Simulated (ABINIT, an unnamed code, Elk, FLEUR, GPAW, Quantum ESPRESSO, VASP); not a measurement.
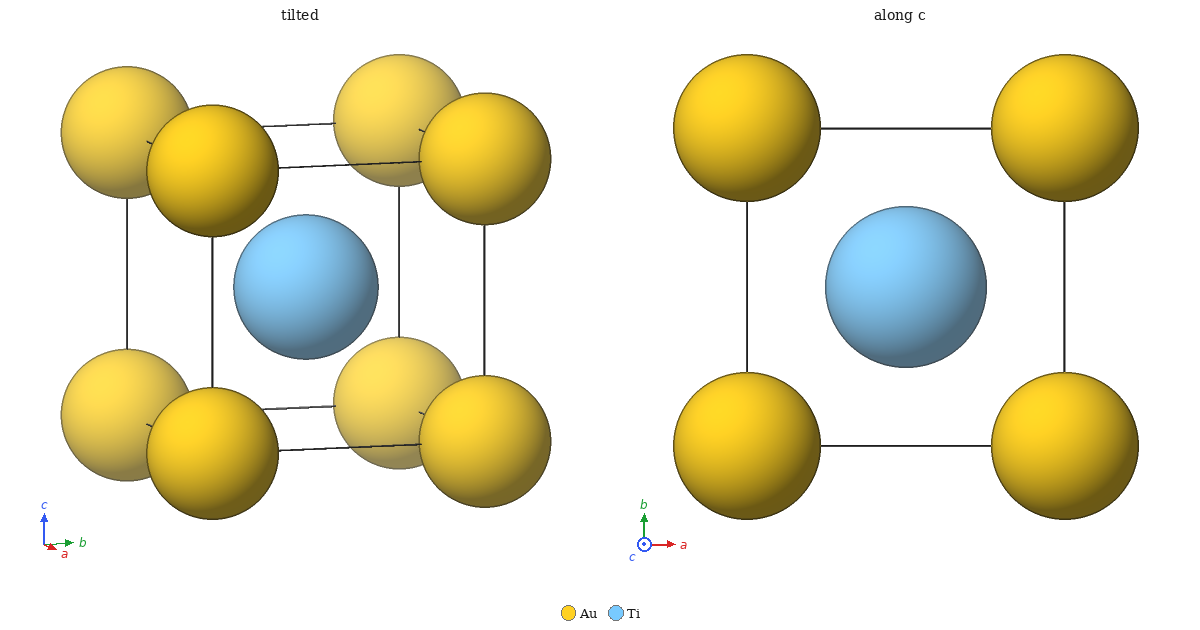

TiAu, caesium chloride (CsCl, B2) type, space group Pm-3m (No. 221), a = 3.254 Å, b = 3.254 Å, c = 3.254 Å, α = 90.00°, β = 90.00°, γ = 90.00° (17.23 Å³/atom). Structure drawing (spheres-only), viewed slightly off an axis and along the c axis. One conventional unit cell is outlined, and atoms on its boundary appear in each equivalent place. The cell is a structure as deposited in the Crystallography Open Database. Other forms of this composition are known.

The cell was scaled uniformly, at fixed shape and fractional positions, in eight programs or potential sets. Alike in all runs: functional PBE; k mesh 8 × 8 × 8 on the run's cell of 2 atoms; occupations fermi-dirac, width 0.05 eV; no spin polarisation; no spin-orbit coupling.

Energies from FLEUR (all-electron):

| volume (Å³/atom) | E − E(lowest point) (meV/atom) |
| --- | --- |
| 16.194 | 40.02 |
| 16.538 | 19.02 |
| 16.883 | 6.12 |
| 17.228 | 0.00 |
| 17.572 | 0.43 |
| 17.917 | 6.48 |
| 18.261 | 17.48 |

**Fit a third-order Birch-Murnaghan equation of state to these points.**

V0 = 17.38 Å³/atom (a0 = 3.263 Å), B0 = 141 GPa and B0′ = 4.7. V0 lies 0.9 % above the volume of the cell as given.

The same fit in all programs:

| program | V0 (Å³/atom) | a0 (Å) | B0 (GPa) | B0′ |
| --- | --- | --- | --- | --- |
| FLEUR (all-electron) | 17.38 | 3.263 | 141 | 4.7 |
| Elk (all-electron) | 17.37 | 3.263 | 141 | 4.8 |
| unnamed code (unnamed-code PAW soft_1) | 17.37 | 3.263 | 141 | 4.8 |
| Quantum ESPRESSO (SSSP 1.3 efficiency) | 17.33 | 3.261 | 142 | 4.8 |
| VASP (PBE potentials, release 64 Au, Ti_sv) | 17.36 | 3.263 | 140 | 4.8 |
| ABINIT (JTH PAW PBE v2.0) | 17.39 | 3.264 | 141 | 4.7 |
| unnamed-code LAPW (all-electron) | 17.37 | 3.263 | 141 | 4.8 |
| GPAW (PAW data 1.2.1) | ? | ? | ? | ? |

**Estimate the row of GPAW (PAW data 1.2.1).**

V0 = 17.47 Å³/atom, a0 = 3.269 Å, B0 = 141 GPa and B0′ = 5.0. The other rows span 17.33 to 17.39 Å³/atom and 140 to 142 GPa.

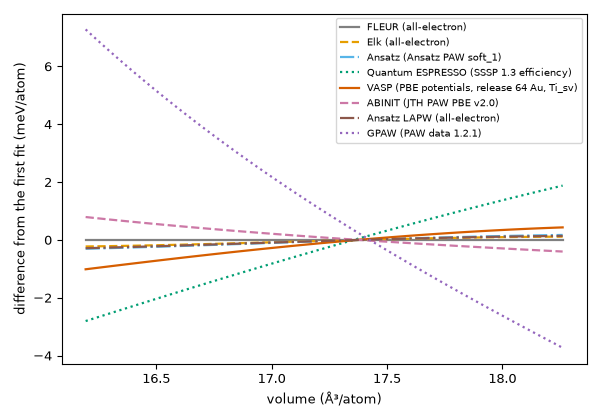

Each fitted curve, counted from its own minimum, less that of FLEUR (all-electron). With one functional throughout, the spread comes from potentials, basis sets and numerical settings; B0′ is uncertain by a few tenths over so narrow a range.

Wall times with 2 atoms in the input, where recorded: PBE equation of state in the unnamed code (2 runs), 9.5 s to 3.2 min each on one thread. They ran on various Arm Neoverse and Intel Xeon processors. The times give a sense of scale. The hosts were shared with other jobs. The unnamed code was a development build. Quantum ESPRESSO was version 7.5.
